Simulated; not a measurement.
# Run report: ZnSe, geometry relaxation

ZnSe (F-43m, 2 atoms in the cell), computed with DFT PBEsol, scalar-relativistic, plane waves, PAW, no spin polarisation.

The structure derives from an entry of the Crystallography Open Database. Figures and captions count atoms from 1; the log counts them from 0 in places.

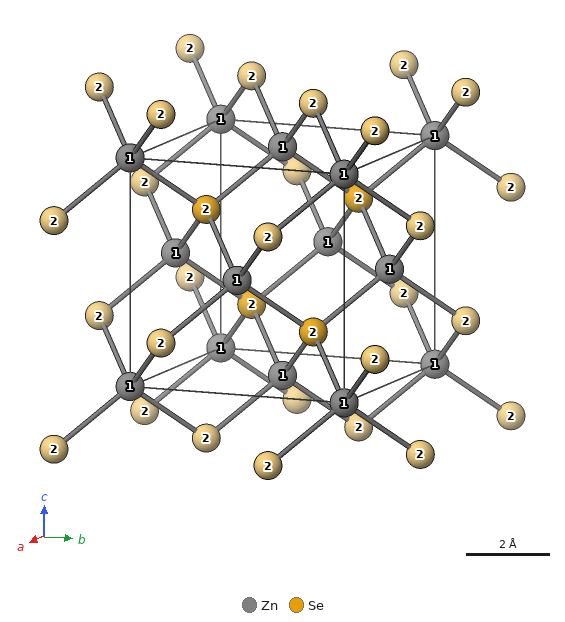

The input geometry (ball-and-stick view of the cell 4 times as large as that of the calculation, set on its symmetry axes, seen slightly off an axis; neighbours outside the cell are drawn fainter; atoms are numbered from 1 in the order of the input). An atom can appear more than once, as a periodic image.

### The input
```yaml
crystal:
  lattice:
    - [0.0, 2.8338, 2.8338]
    - [2.8338, 0.0, 2.8338]
    - [2.8338, 2.8338, 0.0]
  atoms:
    - { symbol: Zn, position: [0.0, 0.0, 0.0] }
    - { symbol: Se, position: [0.75, 0.75, 0.75] }
basis:
  ecutwfc: 420
kpoints:
  mp_grid: { grid: [8, 8, 8] }
hamiltonian:
  xc: pbesol
scf:
  occupations: { method: gaussian, width: 0.02 }
output:
  forces: true
  stress: true
  eigenvalues: true
  write_density: true
  write_potential: true
  elf: true
  volumetric_format: npy
relax:
  adjacent_minimum: "off"
  f_tol: 0.005
  max_steps: 80
  cell: { stress_tol: 0.05 }
```

Machine: 2 threads of AMD EPYC (Zen 5), 16 GiB of memory available, shared host.

Run as:
```bash
dft run input.yaml --threads 2 --pin off --max-ram 5120MiB --backend cpu --events-out ev --progress --plain --runs-dir out
```

### Output
```
Engine: dft, x86_64-unknown-linux-gnu
Pseudopotentials: kind: paw
Pseudopotential: Zn, paw, valence charge 12, recommended cutoff 420 eV (normal), Zn.paw
Pseudopotential: Se, paw, valence charge 16, recommended cutoff 420 eV (normal), Se.paw
Functional definition: PBEsol
  exchange = pbesol_x
  correlation = pbesol_c
Crystal: 2 atoms, lattice volume = 45.513 Å³
Basis set: ecut = 420 eV, 893 PW (Γ), exchange–correlation on 54×54×54 points (8 copies of the dense FFT grid, shifted against one another)
Bands: 18, of which v1, the nominal top of the filled ones, is band 14 counted from 1 (13 counted from 0)
Symmetry: 24 space group operations
Space group: F-43m (ITA 216), of the structure as read, at distance tolerance 3.6e-5 Å
k-points: 29 of 512 (time reversal used)
Non-local potential: Zn, projectors of the file, l = 0: 2, l = 1: 2, l = 2: 3, l = 3: 1
Non-local potential: Se, projectors of the file, l = 0: 2, l = 1: 2, l = 2: 3, l = 3: 1
PAW form: soft (Blöchl's): semilocal exchange-correlation on the pseudo side does not see the compensation charge
PAW frozen core: Zn, regenerated for the run's functional, and the local potential with it (the file was generated under x = pbe(κ = 0.804, μ = 0.2195149727645171), c = pbe(β = 0.06672455060314922))
PAW frozen core: Se, regenerated for the run's functional, and the local potential with it (the file was generated under x = pbe(κ = 0.804, μ = 0.2195149727645171), c = pbe(β = 0.06672455060314922))
PAW one-centre angular grid: Zn, 590 points (default); XC on 64 Gauss nodes
PAW one-centre angular grid: Se, 590 points (default); XC on 64 Gauss nodes
Initial density: superposition of atomic densities (neutral atoms: chi_scale 0, normalization atom), corrected by the library's trained network
Initial wavefunctions: pseudopotential atomic-orbital guess
Functional: x = pbesol(κ = 0.804, μ = 0.12345679012345678), c = pbesol(β = 0.046)
SCF iter   1: F=—  HF=-8706.454013 eV  |F-HF|=—  |Δ(HF+E_count)|=         —  Δρ=3.87e-3  dr2=6.82e-3  ethr=1.77e-3  ⟨swp⟩=6.0  Hψ=2691  notcnv=0
preconditioner: auto → none  [insulator: Δε(μ)=1.137 eV  Ē_g=11.813 eV  σ=0.020 eV  W_gap=1.00  n_scr=14 (ndim 8)  ℏωp=23.4 eV  f_vac=0.121  D(μ)=0.00/eV (n_scr^D=0)  ε∞_Penn≈4.9]
SCF iter   2: F=—  HF=-8706.451631 eV  |F-HF|=—  |Δ(HF+E_count)|=   2.38e-3  Δρ=9.71e-4  dr2=2.61e-4  ethr=2.43e-5  ⟨swp⟩=2.0  Hψ=1122  notcnv=0
SCF iter   3: F=—  HF=-8706.451594 eV  |F-HF|=—  |Δ(HF+E_count)|=   3.63e-5  Δρ=7.85e-4  dr2=1.61e-4  ethr=9.31e-7  ⟨swp⟩=2.0  Hψ=843  notcnv=0
SCF iter   4: F=—  HF=-8706.451576 eV  |F-HF|=—  |Δ(HF+E_count)|=   1.85e-5  Δρ=2.44e-4  dr2=1.78e-5  ethr=5.74e-7  ⟨swp⟩=2.0  Hψ=711  notcnv=0
SCF iter   5: F=—  HF=-8706.451579 eV  |F-HF|=—  |Δ(HF+E_count)|=   3.66e-6  Δρ=5.47e-5  dr2=8.30e-7  ethr=6.35e-8  ⟨swp⟩=2.0  Hψ=610  notcnv=0
SCF iter   6: F=-8706.451580 eV  HF=-8706.451580 eV  |F-HF|=2.00e-8  |Δ(HF+E_count)|=   6.95e-7  Δρ=7.47e-6  dr2=1.72e-8  ethr=3.57e-10  ⟨swp⟩=8.9  Hψ=3946  notcnv=0
SCF 1 converged in 6 iterations: F = -8706.451580 eV  dr2 = 1.72e-8
  greatest PAW one-centre occupation: 1.000 electrons in one spin orbital (limit 2), on the Se atom at site 1 (counted from 0), in its partial waves of l = 2
relax step   1: F+E_penalty+E_count = -8706.45158012 eV  Δ(F+E_penalty+E_count) = +0.000e0 eV  max|allowed force component| = 1.295e-16 eV/Å  Δτ_max = 0.0000 Å  P = -1.133 GPa  Ω = 45.513 Å³  (6 SCF iters, dr2 threshold 1.00e-7 eV, accepted)
Crystal: 2 atoms, lattice volume = 44.896 Å³
Initial density: handed on by an earlier stage of this run
Initial wavefunctions: those handed on with the density
iter 1 solved again at ethr=4.26e-7 eV; its pass at ethr=3.10e-3 eV (dr2=1.19e-4 eV) is discarded
SCF iter   1: F=—  HF=-8706.454554 eV  |F-HF|=—  |Δ(HF+E_count)|=         —  Δρ=4.52e-4  dr2=1.00e-4  ethr=4.26e-7  ⟨swp⟩=3.0  Hψ=3160  notcnv=0
preconditioner: auto → none  [insulator: Δε(μ)=1.219 eV  Ē_g=11.918 eV  σ=0.020 eV  W_gap=1.00  n_scr=14 (ndim 8)  ℏωp=23.5 eV  f_vac=0.103  D(μ)=0.00/eV (n_scr^D=0)  ε∞_Penn≈4.9]
SCF iter   2: F=—  HF=-8706.454533 eV  |F-HF|=—  |Δ(HF+E_count)|=   2.08e-5  Δρ=2.83e-4  dr2=2.07e-5  ethr=3.57e-7  ⟨swp⟩=2.4  Hψ=715  notcnv=0
SCF iter   3: F=—  HF=-8706.454537 eV  |F-HF|=—  |Δ(HF+E_count)|=   3.55e-6  Δρ=1.45e-4  dr2=8.25e-6  ethr=7.41e-8  ⟨swp⟩=2.0  Hψ=754  notcnv=0
SCF iter   4: F=—  HF=-8706.454532 eV  |F-HF|=—  |Δ(HF+E_count)|=   4.54e-6  Δρ=3.43e-5  dr2=2.83e-7  ethr=2.95e-8  ⟨swp⟩=2.0  Hψ=754  notcnv=0
SCF iter   5: F=-8706.454532 eV  HF=-8706.454532 eV  |F-HF|=4.25e-9  |Δ(HF+E_count)|=   2.10e-8  Δρ=5.09e-6  dr2=1.19e-8  ethr=7.14e-10  ⟨swp⟩=8.9  Hψ=3657  notcnv=0
SCF 2 converged in 5 iterations: F = -8706.454532 eV  dr2 = 1.19e-8
relax step   2: F+E_penalty+E_count = -8706.45453236 eV  Δ(F+E_penalty+E_count) = -2.952e-3 eV  max|allowed force component| = 7.748e-17 eV/Å  Δτ_max = 0.0000 Å  P = -0.288 GPa  Ω = 44.896 Å³  energy of the carried Pulay correction = +1.934e-4 eV  (5 SCF iters, dr2 threshold 2.00e-7 eV, accepted)
Crystal: 2 atoms, lattice volume = 44.690 Å³
iter 1 solved again at ethr=4.99e-8 eV; its pass at ethr=3.10e-3 eV (dr2=1.40e-5 eV) is discarded
SCF iter   1: F=—  HF=-8706.454783 eV  |F-HF|=—  |Δ(HF+E_count)|=         —  Δρ=1.55e-4  dr2=1.13e-5  ethr=4.99e-8  ⟨swp⟩=2.8  Hψ=2999  notcnv=0
preconditioner: auto → none  [insulator: Δε(μ)=1.239 eV  Ē_g=11.938 eV  σ=0.020 eV  W_gap=1.00  n_scr=14 (ndim 8)  ℏωp=23.6 eV  f_vac=0.103  D(μ)=0.00/eV (n_scr^D=0)  ε∞_Penn≈4.9]
SCF iter   2: F=—  HF=-8706.454778 eV  |F-HF|=—  |Δ(HF+E_count)|=   4.87e-6  Δρ=9.51e-5  dr2=2.40e-6  ethr=4.02e-8  ⟨swp⟩=2.6  Hψ=752  notcnv=0
SCF iter   3: F=—  HF=-8706.454778 eV  |F-HF|=—  |Δ(HF+E_count)|=   6.64e-7  Δρ=5.69e-5  dr2=1.16e-6  ethr=8.56e-9  ⟨swp⟩=2.0  Hψ=754  notcnv=0
SCF iter   4: F=-8706.454778 eV  HF=-8706.454778 eV  |F-HF|=8.61e-9  |Δ(HF+E_count)|=   6.50e-7  Δρ=1.14e-5  dr2=3.28e-8  ethr=7.14e-10  ⟨swp⟩=6.0  Hψ=3344  notcnv=0
SCF 3 converged in 4 iterations: F = -8706.454778 eV  dr2 = 3.28e-8
relax step   3: F+E_penalty+E_count = -8706.45477775 eV  Δ(F+E_penalty+E_count) = -2.454e-4 eV  max|allowed force component| = 1.168e-16 eV/Å  Δτ_max = 0.0000 Å  P = +0.010 GPa  Ω = 44.690 Å³  energy of the carried Pulay correction = +2.586e-4 eV  (4 SCF iters, dr2 threshold 2.00e-7 eV, accepted)
Initial wavefunctions: pseudopotential atomic-orbital guess (no wavefunctions were taken with the density)
iter 1 solved again at ethr=7.13e-8 eV; its pass at ethr=3.10e-3 eV (dr2=2.00e-5 eV) is discarded
SCF iter   1: F=—  HF=-8706.454492 eV  |F-HF|=—  |Δ(HF+E_count)|=         —  Δρ=3.39e-5  dr2=1.87e-7  ethr=7.13e-8  ⟨swp⟩=2.8  Hψ=3991  notcnv=0
preconditioner: auto → none  [insulator: Δε(μ)=1.239 eV  Ē_g=11.937 eV  σ=0.020 eV  W_gap=1.00  n_scr=14 (ndim 8)  ℏωp=23.6 eV  f_vac=0.103  D(μ)=0.00/eV (n_scr^D=0)  ε∞_Penn≈4.9]
SCF iter   2: F=—  HF=-8706.454489 eV  |F-HF|=—  |Δ(HF+E_count)|=   3.79e-6  Δρ=3.39e-5  dr2=2.33e-7  ethr=6.68e-10  ⟨swp⟩=2.1  Hψ=921  notcnv=0
SCF iter   3: F=—  HF=-8706.454489 eV  |F-HF|=—  |Δ(HF+E_count)|=   8.62e-8  Δρ=2.09e-5  dr2=1.31e-7  ethr=6.68e-10  ⟨swp⟩=2.0  Hψ=755  notcnv=0
SCF iter   4: F=—  HF=-8706.454489 eV  |F-HF|=—  |Δ(HF+E_count)|=   8.67e-8  Δρ=2.30e-6  dr2=1.22e-9  ethr=4.66e-10  ⟨swp⟩=2.0  Hψ=754  notcnv=0
SCF iter   5: F=—  HF=-8706.454489 eV  |F-HF|=—  |Δ(HF+E_count)|=  9.46e-11  Δρ=6.09e-7  dr2=9.52e-11  ethr=4.37e-12  ⟨swp⟩=2.0  Hψ=754  notcnv=0
SCF iter   6: F=-8706.454489 eV  HF=-8706.454489 eV  |F-HF|=1.82e-12  |Δ(HF+E_count)|=  2.91e-11  Δρ=6.04e-8  dr2=6.80e-13  ethr=1.00e-12  ⟨swp⟩=5.4  Hψ=2282  notcnv=0
SCF 4 converged in 6 iterations: F = -8706.454489 eV  dr2 = 6.80e-13
relax step   4: F+E_penalty+E_count = -8706.45448867 eV  Δ(F+E_penalty+E_count) = +2.891e-4 eV  max|allowed force component| = 1.214e-16 eV/Å  Δτ_max = 0.0000 Å  P = +0.010 GPa  Ω = 44.690 Å³  stress off target by 9.82e-3 GPa  SCF on the basis re-selected at this cell (its energy is not comparable with the rows above)  (6 SCF iters)
```

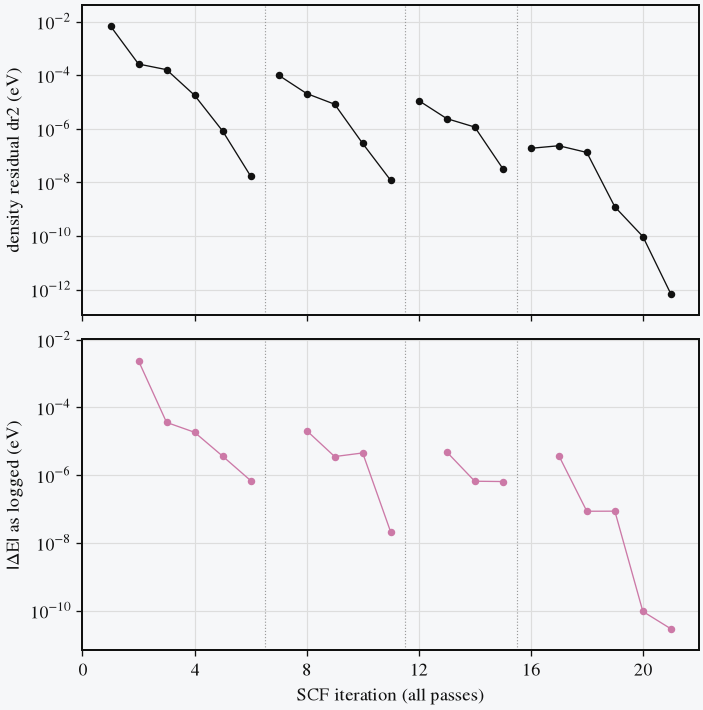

Convergence of the self-consistent field: density residual dr2 and size of the energy change against the SCF iteration. The dotted lines part the SCF passes of the relaxation: geometry steps, rejected trials and re-solves on a re-selected basis. The passes take 6, 5, 4 and 6 iterations.

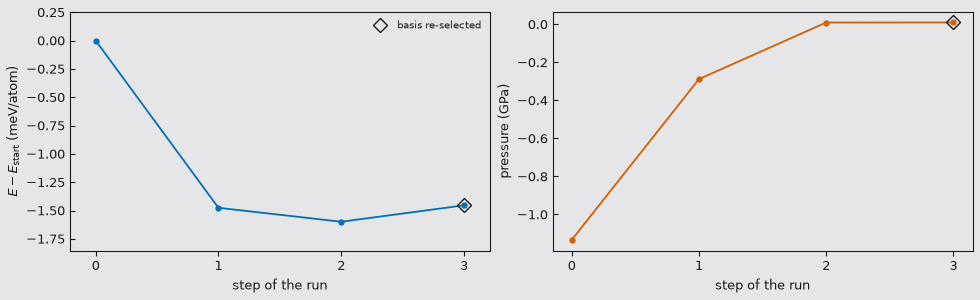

Progress of the relaxation, step by step (the first geometry is step 0 here and step 1 in the log).

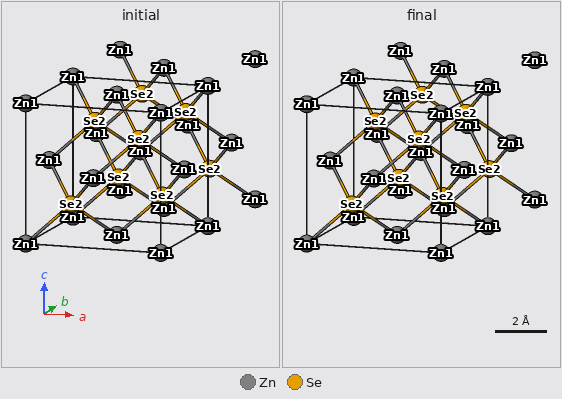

Before (left) and after (right) the relaxation, at one scale (ball-and-stick view of the cell 4 times as large as that of the calculation, set on its symmetry axes, repeated 1 × 2 × 1, seen slightly off an axis). The energy falls by 1.6 meV per atom in 2 geometry steps. All forces vanish by symmetry, so only the cell relaxes. Pressure: −1.13 GPa at the start and 0.01 GPa at the end. The atoms keep their places relative to the cell (all moves are under 0.005 Å). Cell: a = b = c 5.668 → 5.633 Å (−0.6 %). Volume −1.8 %. Among the contacts that change: Zn1–Se2 2.454 → 2.439 Å. The space group stays F-43m (No. 216). A last SCF at the same geometry on a re-selected plane-wave basis shifts the energy by +0.1 meV per atom. (Atoms are counted from 1 in the order of the input.)

```
basis re-selected at this cell: Δ(F+E_penalty+E_count) = +2.891e-4 eV, ΔP = +0.000 GPa vs the last step (what re-selecting the basis moved, of the pressure what is left beyond the Pulay correction that the steps carried, after the strain that the cell walked since its last selection, with what the two solves' SCF thresholds leave and, on support functions, any second-order correction that the steps lacked; it is no measure of the basis error at this ecutwfc). This SCF's stress stands 9.82e-3 GPa from its target on what of the cell is left free (relax.cell.stress_tol is 5.00e-2 GPa) and its largest allowed force component is 1.21e-16 eV/Å (relax.f_tol is 5.00e-3 eV/Å): within both
SCF converged after 6 iterations
Free energy (F): -8706.454489 eV
Harris-Foulkes:  -8706.454489 eV  (|F-HF|=1.82e-12)
Internal energy: -8706.454489 eV  (E = F + TS)
E sigma→0 (E₀):  -8706.454489 eV
Fermi energy:    7.519518 eV
--- Per-component energies (eV) ---
  E_band       = -380.514066
  E_kinetic    = 250.423081
  E_local      = -4367.141058  (includes V_loc(G=0)·N_el)
  E_nonlocal   = 22.591179
  E_hartree    = 2021.326244
  E_xc         = -239.173458
  E_vxc        = -150.838596  (∫ρ·V_xc dr)
  E_paw        = -3658.726875  (= ΣΔE_a)
  E_vpaw       = -178.200246  (= ΣTr[D̂ρ^β])
  E_aug_tail   = -0.000929  (compensation charges beyond the density's cutoff)
  E_ewald      = -2737.558479
  E_core_change = 1.805805  (= ΣΔE_core)
  E_smearing   = -0.000000  (= −TS)
  E_closure    = 0.000000  (closes the sum)
  Σ components = -8706.454489   (vs F -8706.454489, Δ=0.00e0)
--- Forces (eV/Å), atoms counted from 1 ---
  atom   1  Zn    -0.00000000    -0.00000000     0.00000000
  atom   2  Se     0.00000000    -0.00000000    -0.00000000
  max |Σ_I F_I| component: 1.46e-16 eV/Å
--- Stress (GPa, compression-positive) ---
        0.009820      -0.000000      -0.000000
       -0.000000       0.009820       0.000000
       -0.000000       0.000000       0.009820
  P = ⅓ Tr σ = 0.0098 GPa (0.098 kbar)
--- Band table (eV; the first three rows and the last of 29) ---
  k-point 0: bands = ["-40.0499", "-40.0499", "-40.0499", "-40.0451", "-40.0451", "-6.5078", "0.2757", "0.2757", "0.2757", "0.6643", "0.6643", "6.8997", "6.8997", "6.8997", "8.1390", "12.6387", "12.6387", "12.6387"]
  k-point 1: bands = ["-40.0499", "-40.0499", "-40.0499", "-40.0451", "-40.0451", "-6.4027", "0.2804", "0.2923", "0.2923", "0.6627", "0.6627", "5.5399", "6.7408", "6.7408", "9.1476", "12.5735", "12.9002", "12.9002"]
  k-point 2: bands = ["-40.0499", "-40.0498", "-40.0498", "-40.0450", "-40.0450", "-6.1292", "0.3287", "0.3287", "0.3310", "0.6641", "0.6641", "3.7713", "6.4030", "6.4030", "9.6011", "13.2829", "13.2829", "13.4103"]
  k-point 28: bands = ["-40.0498", "-40.0497", "-40.0495", "-40.0451", "-40.0449", "-5.3926", "0.3915", "0.4931", "0.6259", "0.6326", "0.9796", "2.0942", "4.0287", "4.1119", "12.2616", "12.5033", "13.8085", "14.4834"]
--- Relaxed structure (3 steps of the walk, 3 accepted, 1 SCFs on fresh bases) ---
  F+E_penalty+E_count = -8706.45448867 eV   max|allowed force component| = 1.214e-16 eV/Å   (the final SCF, on the basis selected at the relaxed cell)
  cell:  # Å, volume = 44.6895 Å³
    - [-2.6750703172701848e-33, 2.8166002280788347, 2.8166002280788347]
    - [2.8166002280788347, -2.2674405546385377e-33, 2.8166002280788347]
    - [2.8166002280788347, 2.8166002280788347, -3.10817694006631e-33]
  atoms:
    - { symbol: Zn, position: [1.1362531321096796e-34, -2.4884297566140334e-34, -1.1362531321096796e-34] }
    - { symbol: Se, position: [0.7499999999999999, 0.7499999999999999, 0.7499999999999999] }
```

### Trajectory as extended XYZ (Å, eV, eV/Å), 4 frames, from step=1 to step=4
```
2
Lattice="0.0000 2.8338 2.8338 2.8338 0.0000 2.8338 2.8338 2.8338 0.0000" Properties=species:S:1:pos:R:3:forces:R:3 step=1 energy=-8706.45158 pressure_GPa=-1.13
Zn    0.0000    0.0000    0.0000    0.0000   0.0000   0.0000
Se    4.2507    4.2507    4.2507    0.0000   0.0000   0.0000
2
Lattice="0.0000 2.8209 2.8209 2.8209 0.0000 2.8209 2.8209 2.8209 0.0000" Properties=species:S:1:pos:R:3:forces:R:3 step=2 energy=-8706.45453 pressure_GPa=-0.29
Zn    0.0000    0.0000    0.0000    0.0000   0.0000   0.0000
Se    4.2314    4.2314    4.2314    0.0000   0.0000   0.0000
2
Lattice="0.0000 2.8166 2.8166 2.8166 0.0000 2.8166 2.8166 2.8166 0.0000" Properties=species:S:1:pos:R:3:forces:R:3 step=3 energy=-8706.45478 pressure_GPa=0.01
Zn    0.0000    0.0000    0.0000    0.0000   0.0000   0.0000
Se    4.2249    4.2249    4.2249    0.0000   0.0000   0.0000
2
Lattice="0.0000 2.8166 2.8166 2.8166 0.0000 2.8166 2.8166 2.8166 0.0000" Properties=species:S:1:pos:R:3:forces:R:3 step=4 energy=-8706.45449 pressure_GPa=0.01
Zn    0.0000    0.0000    0.0000    0.0000   0.0000   0.0000
Se    4.2249    4.2249    4.2249    0.0000   0.0000   0.0000
```

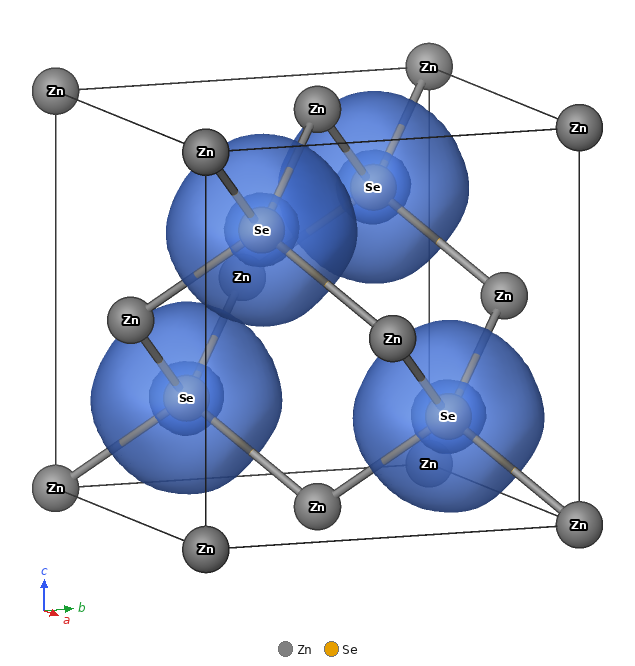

Isosurface of the electron localisation function at 0.6 (blue), seen slightly off an axis. Core shells and regions of very low density are left out. Sticks mark near contacts. The outline is the cell set on symmetry axes. Profiles from the grid: Zn–Se (2.44 Å): the ELF is about 0.60 at the midpoint. The plotted fields are those of the smooth pseudo-waves, so they aren't physical inside the PAW spheres.

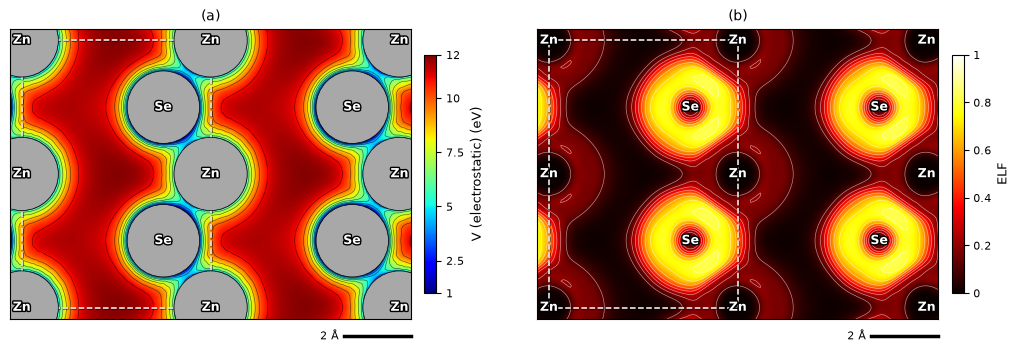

(a) electrostatic potential energy of an electron; (b) electron localisation function on the (110) plane of the conventional cell. Grey discs, where drawn, cover atomic cores. Zn–Se (2.44 Å): the ELF is about 0.60 at the midpoint. Outside the cores the potential energy rises away from the atoms and is highest about 2.4 Å from the nearest atoms; outside the discs it spans about 10 eV, and its zero is arbitrary.

### Summary

```tsv
quantity	value
outcome	converged
space group (tolerance 0.01 Å)	F-43m (216)
electrons treated	28
free energy	−8706.4545 eV
Fermi energy	7.520 eV
gap on the k-point mesh	1.24 eV
pressure	0.01 GPa
final volume	44.69 Å³
largest force (length of the vector) at the end	under 0.001 eV/Å
final cell	a = 3.983 Å, b = 3.983 Å, c = 3.983 Å, α = 60.00°, β = 60.00°, γ = 60.00°
wall time	2 s (CPU time 3.6 s)
peak memory	0.42 GiB
```
